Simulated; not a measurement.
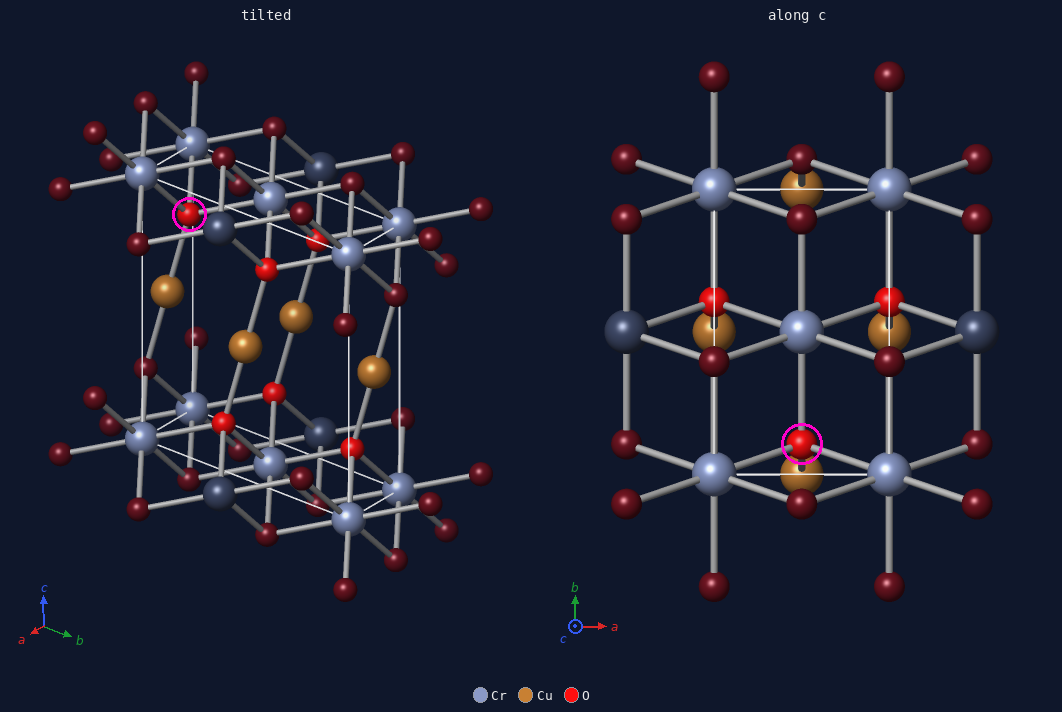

Ball-and-stick representation of a periodic structure, projected slightly off an axis and along the c axis. The unit cell is drawn as a box. Periodic images bonded to atoms of the box are shown as well, in fainter colours.

Treated as bonds: Cr–O up to 2.52 Å, Cu–O up to 2.34 Å (cut-off distances).

**Formula?**

CrCuO2. The cell holds 2 Cr, 2 Cu, 4 O, counting shared atoms by their share.

**Name the atom inside the ring and give its neighbours.**

It is an oxygen atom, bonded to three Cr and one Cu in a distorted tetrahedral arrangement.

**How many neighbours does Cu have, and of what kind?**

Two O in a linear arrangement. Some metal-metal contacts may not be counted.

**Does the bonding give isolated units, chains, sheets or a framework?**

The bonds build a three-dimensional framework.

The structure comes from a structure as deposited in the Crystallography Open Database. It was relaxed at fixed volume with the program, DFT PBE, scalar-relativistic, plane waves, PAW.

Run time: the PBE fixed-volume relaxation behind this (8 atoms in its input) took 6.1 min of wall time on 4 threads of Arm Neoverse V2, with a peak memory of 2.6 GiB. The host was shared, so the time is rough. The program was a development build.
